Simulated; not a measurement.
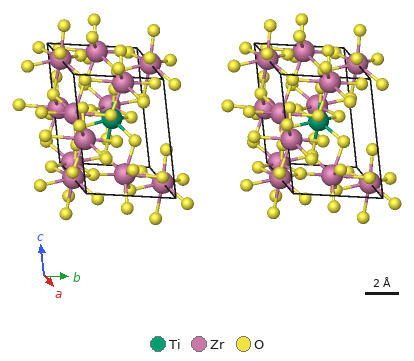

Two geometries of a defect cell of composition Zr₇TiO₁₆, drawn at one scale. One is the start of a relaxation, the other its converged end. The picture is a ball-and-stick view of the cell of the calculation (origin shifted), seen slightly off an axis.

Theory: DFT PBE, scalar-relativistic, plane waves, PAW. (plane-wave cutoff 420 eV; k-point mesh 2 × 2 × 2; occupations gaussian; smearing width 0.02 eV; mesh shifted by (0.5, 0.5, 0.5); no spin polarisation; atoms relaxed in a fixed cell; force threshold 0.03 eV/Å; at most 40 steps)

Which geometry has the lower energy?

The left one is the relaxed one. The atom that moves furthest is the Ti atom (0.17 Å along [−1 1 2]). Largest moves by element: Ti 0.17 Å, O 0.12 Å, Zr 0.08 Å. The lattice vectors keep their values. Some distances before and after: O–Ti 2.058 → 1.844 Å, O–Ti 2.083 → 1.905 Å, O–Ti 2.271 → 2.441 Å, O–Ti 2.299 → 2.463 Å. Among the angles between lasting bonds that change: Ti–O–Zr 101.8° → 96.7°, Ti–O–Zr 109.5° → 114.4°, Ti–O–Zr 106.7° → 111.4°. The energy falls by 0.459 eV per cell of the calculation in 6 geometry steps. Largest force component: 1.3 eV/Å at the start, 0.015 eV/Å at the end. Cost: 22 s on 8 threads of Arm Neoverse V2, with other jobs on the host, peak memory 0.89 GiB.

Limits of the set-up: the periodic images lie only 6.8 Å apart, so the values are limited by the cell's size.
